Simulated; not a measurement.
**Run report: NbN, single-point calculation**

- system: NbN (2 atoms in the cell)
- method: DFT r2SCAN, scalar-relativistic, plane waves, PAW, spin-polarised

The structure derives from an entry of the Crystallography Open Database. It belongs to a series of runs on one base structure; here: from atoms, default search. Figures and captions count atoms from 1; the log counts them from 0 in places.

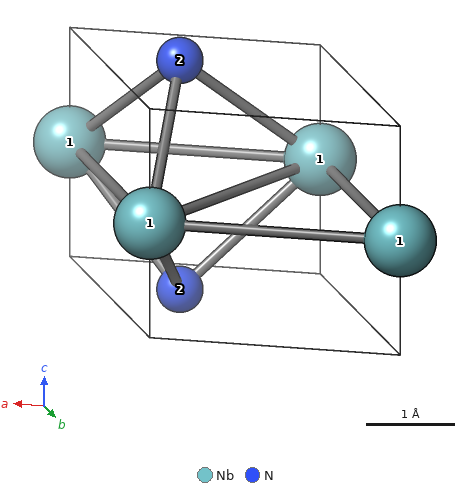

Fig. 1: The structure (ball-and-stick view of the cell of the calculation, seen at an oblique angle; atoms are numbered from 1 in the order of the input). Near neighbours in the crystal (not all of them lie inside the picture): Nb has 6 N at 2.20 Å and 8 Nb at 2.79 to 2.94 Å; N has 6 Nb at 2.20 Å.

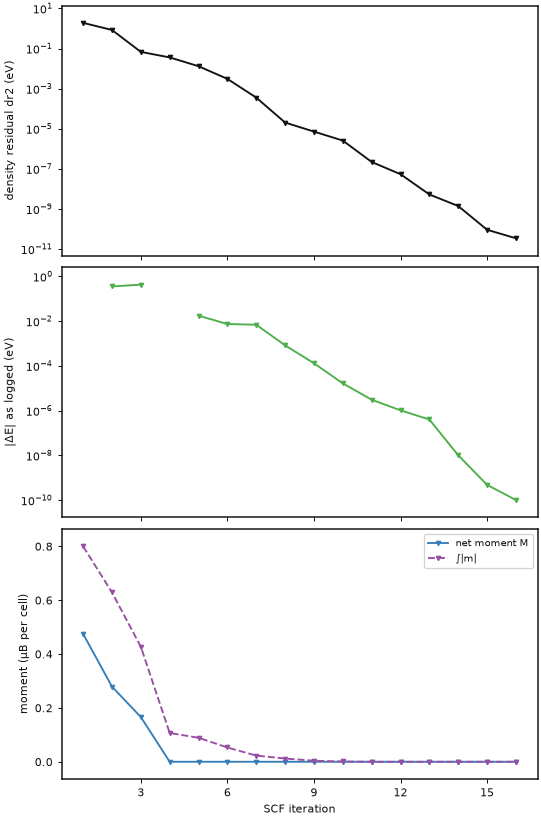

Fig. 2: Convergence of the self-consistent field: density residual dr2, size of the energy change and magnetic moment against the SCF iteration. The residual falls at every step. The net moment goes from 0.5 to 0.0 μB per cell, and ∫|m| falls to zero.

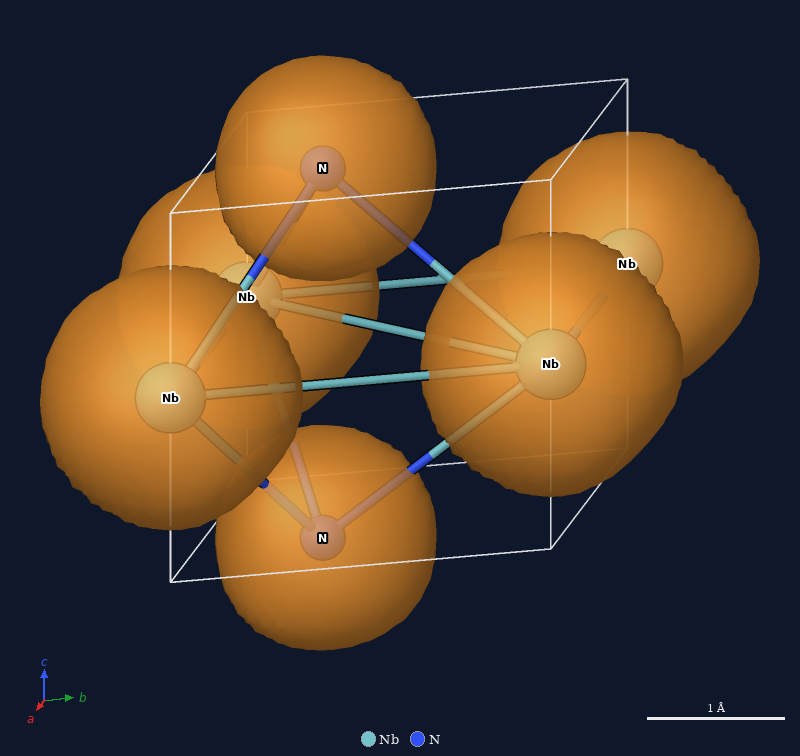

Fig. 3: Isosurface of the valence electron density at 0.8 e/Å³ (orange), seen slightly off an axis. Sticks mark near contacts. The outline is the cell set on symmetry axes. At this value the density breaks into separate islands; it holds about 70 % of the electrons treated as valence (semicore included). It is pinched off along the Nb–N (2.20 Å), Nb–Nb (2.79 Å) and Nb–Nb (2.94 Å) contacts. On the grid the lowest density along these lines, outside the cores, is 0.57 e/Å³ (Nb–N, 2.20 Å), 0.31 e/Å³ (Nb–Nb, 2.79 Å) and 0.28 e/Å³ (Nb–Nb, 2.94 Å). Core electrons are frozen (PAW), so the fields are smoothed inside the atomic spheres.

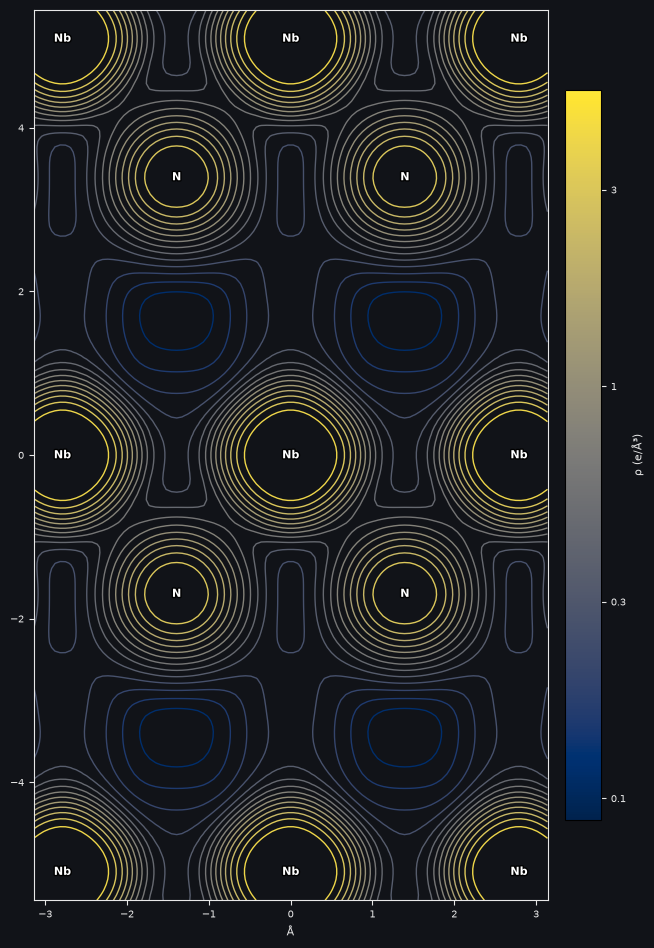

Fig. 4: Valence pseudo-density on the (110) plane of the conventional cell. The plane passes through Nb and N nuclei. Nb–N (2.20 Å): ρ at the midpoint is about 0.58 e/Å³. Nb–Nb (2.79 Å): the density is about 0.31 e/Å³ at the midpoint. Away from the nuclei the density in this plane falls to 0.09 e/Å³ at its lowest.

The input and output of the run follow.

The input
```yaml
crystal:
  lattice:
    - [2.93999649, 0.0, 0.0]
    - [-1.46999825, 2.54611165, 0.0]
    - [0.0, 0.0, 2.7899986]
  atoms:
    - { symbol: Nb, position: [0.0, 0.0, 0.5], spin: 2.0 }
    - { symbol: "N", position: [0.6666666667, 0.3333333333, 0.0] }
basis:
  ecutwfc: 500
  ecutrho_ratio: 4
kpoints:
  mp_grid: { grid: [7, 7, 7] }
hamiltonian:
  xc: r2scan
scf:
  occupations: { method: gaussian, width: 0.05 }
output:
  forces: true
  stress: true
  eigenvalues: true
  populations: true
  hubbard: { sites: [{ site: 0, l: d }] }
  write_density: true
  write_potential: true
  elf: true
  volumetric_format: npy
magnetization:
  spin_polarized: true
```

Command:
```bash
dft run input.yaml --threads 2 --pin off --max-ram 3072MiB --backend cpu --events-out ev --progress --plain --runs-dir out
```

Output
```
Engine: dft, aarch64-unknown-linux-gnu
Pseudopotentials: kind: paw
Pseudopotential: Nb, paw, valence charge 13, recommended cutoff 500 eV (meta_gga), Nb.paw
Pseudopotential: N, paw, valence charge 5, recommended cutoff 500 eV (meta_gga), N.paw
Functional definition: r2SCAN
  parameter k0 = 0.174
  parameter k1 = 0.065
  parameter a1 = 4.9479
  exchange = r2scan_x(k0 = k0, k1 = k1, a1 = a1)
  correlation = r2scan_c
Crystal: 2 atoms, lattice volume = 20.885 Å³
Basis set: ecut = 500 eV, 527 PW (Γ), exchange–correlation on 96×96×96 points (64 copies of the dense FFT grid, shifted against one another)
Bands: 14, of which v1, the nominal top of the filled ones, is band 9 counted from 1 (8 counted from 0)
Symmetry: 12 space group operations
Space group: P-6m2 (ITA 187), of the structure as read, at distance tolerance 2.8e-5 Å
Magnetic group: BNS 187.209 (UNI 1439), of the structure as read, at distance tolerance 2.8e-5 Å
k-points: 32 of 343 (time reversal used)
Non-local potential: Nb, projectors of the file, l = 0: 3, l = 1: 2, l = 2: 2, l = 3: 1
Non-local potential: N, projectors of the file, l = 0: 2, l = 1: 2, l = 2: 1
PAW form: soft (Blöchl's): semilocal exchange-correlation on the pseudo side does not see the compensation charge
PAW frozen core: Nb, regenerated for the run's functional (the file was generated under x = pbe(κ = 0.804, μ = 0.2195149727645171), c = pbe(β = 0.06672455060314922))
PAW frozen core: N, regenerated for the run's functional (the file was generated under x = pbe(κ = 0.804, μ = 0.2195149727645171), c = pbe(β = 0.06672455060314922))
PAW one-centre angular grid: Nb, 590 points (default); XC on 160 Gauss nodes
PAW one-centre angular grid: N, 302 points (default); XC on 160 Gauss nodes
Initial density: superposition of atomic densities (chi_scale 0.1, normalization cell, long waves kept (reshape's long-wave potential 0.00 eV rms))
Starting moments: Σ|m| = 2 μB on 1 of 2 sites
Initial wavefunctions: pseudopotential atomic-orbital guess
Functional: x = r2scan, c = r2scan; τ floored in thin density (d = 2e-4 eV/Å³)
SCF iter   1: F=—  HF=-4949.993063 eV  |F-HF|=—  |Δ(HF+E_count)|=         —  Δρ=6.77e-2 (↑6.77e-2 ↓5.69e-2)  dr2=1.92e0  dr2_τ=1.17e-1  dr2_m=3.92e-1  M=0.475 μB ∫|m|=0.800 μB  β_m=0.39  ethr=3.10e-3  ⟨swp⟩=5.4  Hψ=4543  notcnv=0
Mixer restart at iter 1: flushing history
preconditioner: auto → none  [metal: Δε(μ)=0.029 eV  Ē_g=12.838 eV  σ=0.050 eV  W_gap=0.31  n_scr=8 (ndim 8)  ℏωp=25.7 eV  f_vac=0.000  D(μ)=1.96/eV (n_scr^D=20)  sad-step TF]
SCF iter   2: F=—  HF=-4950.350166 eV  |F-HF|=—  |Δ(HF+E_count)|=   3.57e-1  Δρ=5.05e-2 (↑5.05e-2 ↓3.87e-2)  dr2=8.46e-1  dr2_τ=6.76e-3  dr2_m=2.09e-1  M=0.279 μB ∫|m|=0.629 μB  β_m=0.33  ethr=3.10e-3  ⟨swp⟩=2.4  Hψ=1803  notcnv=0  defer=51  κ⁻¹=1.0e0(r=1)
SCF iter   3: F=—  HF=-4950.783234 eV  |F-HF|=—  |Δ(HF+E_count)|=   4.33e-1  Δρ=1.92e-2 (↑1.92e-2 ↓1.75e-2)  dr2=6.85e-2  dr2_τ=3.75e-3  dr2_m=2.46e-2  M=0.166 μB ∫|m|=0.427 μB  β_m=0.53  ethr=3.10e-3  ⟨swp⟩=2.6  Hψ=1582  notcnv=0  defer=51  κ⁻¹=9.0e-2(r=2)
SCF iter   4: F=—  HF=-4951.044879 eV  |F-HF|=—  |Δ(HF+E_count)|=         —  Δρ=1.94e-2 (↑1.68e-2 ↓1.94e-2)  dr2=3.63e-2  dr2_τ=3.36e-3  dr2_m=4.39e-2  M=0.000 μB ∫|m|=0.107 μB  β_m=0.30  ethr=3.80e-4  ⟨swp⟩=2.1  Hψ=1646  notcnv=0  defer=57
Mixer restart at iter 4: flushing history
SCF iter   5: F=—  HF=-4951.027214 eV  |F-HF|=—  |Δ(HF+E_count)|=   1.77e-2  Δρ=1.28e-2 (↑1.28e-2 ↓1.27e-2)  dr2=1.32e-2  dr2_τ=4.81e-4  dr2_m=2.36e-2  M=0.000 μB ∫|m|=0.089 μB  β_m=0.30  ethr=2.02e-4  ⟨swp⟩=2.3  Hψ=1241  notcnv=0  defer=57  κ⁻¹=1.0e0(r=1)
SCF iter   6: F=—  HF=-4951.034693 eV  |F-HF|=—  |Δ(HF+E_count)|=   7.48e-3  Δρ=6.89e-3 (↑6.89e-3 ↓5.42e-3)  dr2=3.08e-3  dr2_τ=1.50e-4  dr2_m=5.94e-3  M=0.000 μB ∫|m|=0.053 μB  β_m=0.30  ethr=7.35e-5  ⟨swp⟩=2.2  Hψ=1536  notcnv=0  defer=58  κ⁻¹=1.1e-1(r=2)
SCF iter   7: F=—  HF=-4951.041657 eV  |F-HF|=—  |Δ(HF+E_count)|=   6.96e-3  Δρ=2.51e-3 (↑2.51e-3 ↓1.44e-3)  dr2=3.60e-4  dr2_τ=1.51e-5  dr2_m=7.10e-4  M=0.000 μB ∫|m|=0.023 μB  β_m=0.30  ethr=1.71e-5  ⟨swp⟩=2.1  Hψ=1736  notcnv=0  defer=58  κ⁻¹=1.9e-2(r=3)
SCF iter   8: F=—  HF=-4951.042491 eV  |F-HF|=—  |Δ(HF+E_count)|=   8.34e-4  Δρ=1.10e-3 (↑1.10e-3 ↓1.08e-3)  dr2=2.05e-5  dr2_τ=4.31e-6  dr2_m=2.22e-4  M=0.000 μB ∫|m|=0.012 μB  β_m=0.30  ethr=2.00e-6  ⟨swp⟩=2.4  Hψ=1618  notcnv=0  defer=58  κ⁻¹=1.6e-3(r=4)
SCF iter   9: F=—  HF=-4951.042623 eV  |F-HF|=—  |Δ(HF+E_count)|=   1.32e-4  Δρ=4.43e-4 (↑3.67e-4 ↓4.43e-4)  dr2=7.26e-6  dr2_τ=6.54e-7  dr2_m=2.88e-5  M=0.000 μB ∫|m|=0.004 μB  β_m=0.30  ethr=1.14e-7  ⟨swp⟩=2.4  Hψ=1555  notcnv=0  defer=58  κ⁻¹=2.1e-4(r=5)
SCF iter  10: F=—  HF=-4951.042640 eV  |F-HF|=—  |Δ(HF+E_count)|=   1.67e-5  Δρ=1.32e-4 (↑1.32e-4 ↓1.28e-4)  dr2=2.59e-6  dr2_τ=9.84e-8  dr2_m=2.36e-6  M=-0.000 μB ∫|m|=0.001 μB  β_m=0.30  ethr=4.03e-8  ⟨swp⟩=2.5  Hψ=1512  notcnv=0  defer=57  κ⁻¹=7.7e-5(r=6)
SCF iter  11: F=—  HF=-4951.042643 eV  |F-HF|=—  |Δ(HF+E_count)|=   3.10e-6  Δρ=5.25e-5 (↑5.25e-5 ↓4.11e-5)  dr2=2.22e-7  dr2_τ=1.62e-8  dr2_m=3.12e-7  M=-0.000 μB ∫|m|=0.000 μB  β_m=0.30  ethr=1.44e-8  ⟨swp⟩=2.0  Hψ=1383  notcnv=0  defer=57  κ⁻¹=5.1e-6(r=7)
SCF iter  12: F=—  HF=-4951.042644 eV  |F-HF|=—  |Δ(HF+E_count)|=   1.04e-6  Δρ=2.61e-5 (↑2.61e-5 ↓2.14e-5)  dr2=5.44e-8  dr2_τ=3.94e-9  dr2_m=8.13e-8  M=-0.000 μB ∫|m|=0.000 μB  β_m=0.30  ethr=1.23e-9  ⟨swp⟩=2.2  Hψ=1456  notcnv=0  defer=57  κ⁻¹=1.9e-6(r=8)
SCF iter  13: F=—  HF=-4951.042644 eV  |F-HF|=—  |Δ(HF+E_count)|=   4.05e-7  Δρ=4.43e-6 (↑4.43e-6 ↓4.09e-6)  dr2=5.32e-9  dr2_τ=1.11e-10  dr2_m=1.56e-9  M=0.000 μB ∫|m|=0.000 μB  β_m=0.30  ethr=3.02e-10  ⟨swp⟩=2.0  Hψ=1472  notcnv=0  defer=57  κ⁻¹=5.1e-8(r=8)
SCF iter  14: F=—  HF=-4951.042644 eV  |F-HF|=—  |Δ(HF+E_count)|=   1.02e-8  Δρ=1.82e-6 (↑1.82e-6 ↓1.39e-6)  dr2=1.41e-9  dr2_τ=4.77e-11  dr2_m=1.30e-10  M=0.000 μB ∫|m|=0.000 μB  β_m=0.30  ethr=2.96e-11  ⟨swp⟩=2.0  Hψ=1317  notcnv=0  defer=57  κ⁻¹=4.3e-8(r=8)
SCF iter  15: F=—  HF=-4951.042644 eV  |F-HF|=—  |Δ(HF+E_count)|=  4.86e-10  Δρ=6.39e-7 (↑6.00e-7 ↓6.39e-7)  dr2=9.22e-11  dr2_τ=2.98e-12  dr2_m=4.03e-11  M=0.000 μB ∫|m|=0.000 μB  β_m=0.30  ethr=7.82e-12  ⟨swp⟩=8.8  Hψ=4970  notcnv=0  κ⁻¹=1.5e-7(r=8)
SCF iter  16: F=-4951.042644 eV  HF=-4951.042644 eV  |F-HF|=3.09e-11  |Δ(HF+E_count)|=  1.02e-10  Δρ=3.89e-7 (↑3.21e-7 ↓3.89e-7)  dr2=3.48e-11  dr2_τ=1.11e-12  dr2_m=1.62e-11  M=0.000 μB ∫|m|=0.000 μB  ethr=1.00e-12  ⟨swp⟩=5.8  Hψ=3348  notcnv=0
SCF 1 converged in 16 iterations: F = -4951.042644 eV  dr2 = 3.48e-11
  greatest PAW one-centre occupation: 1.000 electrons in one spin orbital (limit 2), on the Nb atom at site 0 (counted from 0), in its partial waves of l = 0
WARN: the starting moments were not kept: the SCF closed with an absolute magnetisation of 4.4e-6 μB, where they sum to 2 μB in size (1 site). That is at most 0.1 of that sum. Measured as dr2_m measures the in/out step, that magnetisation stands 4.8e-12 eV from none, at or under the dr2_threshold of 1.0e-7 eV: it is no larger than a step whose dr2_m would equal this threshold. The system may hold no moment; this SCF shows only that its start led to no more than that. To try another start: raise the starting moments (crystal.atoms[].spin, magnetization.per_species, magnetization.initial_magnetization, or on a non-collinear deck that types none of these the spinor_matrix: blocks that start its atoms; where the total moment is fixed, keep their sum and leave initial_magnetization as it is; typed ones take the place of any that the run laid by itself, positive ones on a crystal's lanthanoids without a Hubbard term where scf.initial_density.shell_occupations: [] is typed) or, if the notice of its spin-set hold's release reads "site moments contracting" or "site moments show no strong build", lengthen the hold (scf.mixing.spin_hold: { on: { confirm: 4 } }). Each may lead to a state that holds a moment. A second SCF, from the converged charge density, with the starting moments and any scf.initial_density.shell_occupations laid on it anew, would have followed, and was not run: the deck does not ask for one (magnetization.retry_lost_moments is false, the default). To let it run, set magnetization.retry_lost_moments: true and run the deck again, where that key's refused combinations let it; where memory then withholds it, that run's warning says so.
this state was not tested for a lower state beside it, because the mixer in use, unlike msr1, does not test its closes by its own steps (another_mixer; see scf.mixing.algorithm and scf.lower_state_search)
SCF converged after 16 iterations
Magnetization: 0.0000 μB (9.0000 up, 9.0000 down)
Absolute magnetization: 0.0000 μB (∫|ρ↑−ρ↓|, with the PAW one-centre terms)
Spin contamination: 0.0000 ħ² per cell (⟨S²⟩ above its minimum at these occupations)
Per-site moments (μB) at R_I (Å): [(8.183352950587771e-7, 0.9063007235404704), (-3.6978937254474973e-7, 0.9063007235404704)]
Free energy (F): -4951.042644 eV
Harris-Foulkes:  -4951.042644 eV  (|F-HF|=3.09e-11)
Internal energy: -4951.042644 eV  (E = F + TS)
E sigma→0 (E₀):  -4951.042644 eV
Fermi energy:    20.049147 eV
--- Per-component energies (eV) ---
  E_band       = -20.743943
  E_kinetic    = 530.853914
  E_local      = -725.130324  (includes V_loc(G=0)·N_el)
  E_nonlocal   = 162.450119
  E_hartree    = 221.538839
  E_xc         = -232.063931
  E_vxc        = -324.566807  (∫ρ·V_xc dr)
  E_paw        = -3218.508882  (= ΣΔE_a)
  E_vpaw       = -126.904141  (= ΣTr[D̂ρ^β])
  E_aug_tail   = 0.000022  (compensation charges beyond the density's cutoff)
  E_vtau       = 19.475648  (kinetic-family band-sum trace: ∫τ·v_τ [+ j·A + Jᵃ·Aᵃ] dr)
  E_ewald      = -1689.960407
  E_core_change = -0.221995  (= ΣΔE_core)
  E_smearing   = -0.000000  (= −TS)
  E_closure    = 0.000000  (closes the sum)
  Σ components = -4951.042644   (vs F -4951.042644, Δ=0.00e0)
--- Forces (eV/Å), atoms counted from 1 ---
  atom   1  Nb    -0.00000000    -0.00000000    -0.00000000
  atom   2  N      0.00000000    -0.00000000    -0.00000000
  max |Σ_I F_I| component: 4.44e-16 eV/Å
--- Stress (GPa, compression-positive) ---
        8.922499       0.000000       0.000000
       -0.000000       8.922499       0.000000
        0.000000       0.000000      28.505629
  P = ⅓ Tr σ = 15.4502 GPa (154.502 kbar)
--- Band table (eV; the first three rows and the last of 64) ---
  k-point 0 ↑: bands = ["-37.4265", "-12.2820", "-12.1697", "-12.1697", "2.0098", "15.0780", "15.0780", "15.7716", "17.5043", "23.6147", "23.6147", "23.6872", "23.8174", "23.8174"]
  k-point 1 ↑: bands = ["-37.3953", "-12.5881", "-12.1440", "-12.1440", "2.4366", "14.9616", "15.2471", "15.2471", "18.2550", "21.7961", "21.7961", "24.2663", "24.8274", "24.8274"]
  k-point 2 ↑: bands = ["-37.3246", "-13.2287", "-12.0858", "-12.0858", "3.4429", "13.1936", "15.6229", "15.6229", "20.2916", "20.2916", "20.3365", "24.3203", "24.3203", "25.7310"]
  k-point 31 ↓: bands = ["-37.0803", "-13.2807", "-12.9759", "-12.6620", "3.4480", "11.8751", "13.4951", "16.2477", "19.4872", "24.0990", "24.4709", "25.9128", "27.3687", "32.1599"]
--- Löwdin populations: 2 sites ---
  site symbol       q [e]    m [muB]
     0     Nb     12.2965     0.0000
     1      N      5.6282    -0.0000
  spilling = 0.004184 (of n_electrons = 18.000000)
--- Occupation matrices: 1 shell (Löwdin-built; ε = 2.00e-2, provisional) ---
  Nb0 d_4D: site group D3h (-6m2)
  Nb0 d_4D up     Tr n = 1.9692  λ = 0.297 0.297 0.433 0.433 0.509  [2× xz 0.50 E''(1.00) | 2× x2-y2 0.50 E'(1.00) | z2 1.00 A1'(1.00)]
  Nb0 d_4D dn     Tr n = 1.9692  λ = 0.297 0.297 0.433 0.433 0.509  [2× xz 0.50 E''(1.00) | 2× x2-y2 0.50 E'(1.00) | z2 1.00 A1'(1.00)]
  Tr n, λ and their labels are of the run-group-symmetrised matrices; stabiliser: 24 of 24 elements of G0×{1,Θ} (closed), max defect 2.0e-6 at τ = 4.2e-3
```

Summary

| quantity | value |
| --- | --- |
| outcome | converged |
| space group (tolerance 0.01 Å) | P-6m2 (187) |
| electrons treated | 18 |
| free energy | −4951.0426 eV |
| Fermi energy | 20.049 eV |
| gap on the k-point mesh | none (metallic) |
| net moment of the cell | 0.00 μB |
| integrated absolute moment | 0.00 μB |
| pressure | 15.45 GPa |
| largest force (length of the vector) | under 0.001 eV/Å |
| hardware | 2 threads of Arm Neoverse V1, 24 GiB of memory available, shared host |
| wall time | 6.7 s (CPU time 13 s) |
| peak memory | 0.36 GiB |

Notes

Warnings of the run: some starting moments were not kept; the state was not tested for a lower one.
